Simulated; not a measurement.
```
Tl Al N
1.0
     0.00000   -5.42168   -5.01804
    -4.69531    2.71084   -5.01804
     4.69531    2.71084   -5.01804
Tl Al N
1 17 18
Direct
  0.38931 0.05604 0.05596
  0.05177 0.39172 0.05573
  0.38966 0.71751 0.39204
  0.38958 0.39191 0.71781
  0.05170 0.05569 0.39180
  0.72581 0.71737 0.05593
  0.72332 0.38918 0.38935
  0.05618 0.72166 0.72198
  0.72569 0.05581 0.71754
  0.10518 0.11316 0.77099
  0.77900 0.44475 0.77739
  0.10518 0.77067 0.11340
  0.11149 0.44467 0.44489
  0.78616 0.11312 0.11339
  0.44744 0.77064 0.77097
  0.44736 0.45156 0.11318
  0.77904 0.77711 0.44499
  0.44746 0.11295 0.45190
  0.24286 0.90858 0.90881
  0.93108 0.26276 0.92709
  0.26124 0.59662 0.26296
  0.26122 0.26271 0.59688
  0.93114 0.92687 0.26304
  0.59709 0.59671 0.92717
  0.59522 0.26090 0.26114
  0.92864 0.59424 0.59451
  0.59712 0.92689 0.59703
  0.30972 0.35178 0.97543
  0.98189 0.64764 0.98255
  0.30977 0.97511 0.35218
  0.31660 0.64757 0.64777
  0.98471 0.31646 0.31661
  0.68650 0.97521 0.97557
  0.65067 0.65055 0.31677
  0.98192 0.98233 0.64790
  0.65062 0.31657 0.65074
```

Spin-polarised.

Level of theory: DFT PBE, scalar-relativistic, plane waves, PAW.

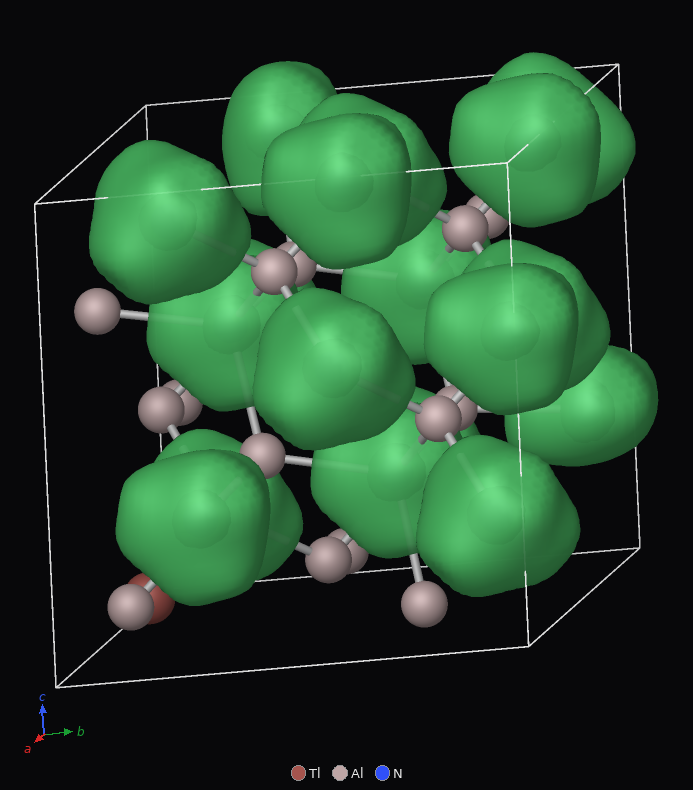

Al$_{17}$TlN$_{18}$ (cell charge +1, with a compensating background) (cell with a defect). Isosurface of the ELF at 0.65 (green), seen slightly off an axis. Only the valence region is drawn (cores and ρ < 0.01 e/Å³ removed). Sticks mark near contacts.

In a PAW calculation such maps are meaningful between the atoms, not at the nuclei.

### What do the ELF domains correspond to?

At this value the surface marks out 18 regions on N in which the atom's valence shell and bonds are merged, counted in one cell of 36 atoms. Any copies at cell faces, edges or corners count once.

Values along some short contacts:
Al–N (1.86 Å): the ELF peaks at about 0.90 in the valence shell of N, 0.7 Å from its nucleus, and is about 0.85 at the midpoint. Tl–N (2.15 Å): the ELF peaks at about 0.75 in the valence shell of N, 0.6 Å from its nucleus, and is about 0.25 at the midpoint: no localised pair shows between them.

Cost: the PBE relaxation behind this (36 atoms in its input) took 86 s of wall time on 4 threads of Arm Neoverse V2, with a peak memory of 1.2 GiB. The command was `dft run input.yaml --threads 4 --pin off --max-ram 10240MiB --backend cpu --events-out ev --progress --plain --runs-dir out`. The host was shared with other jobs. The program was a development build.
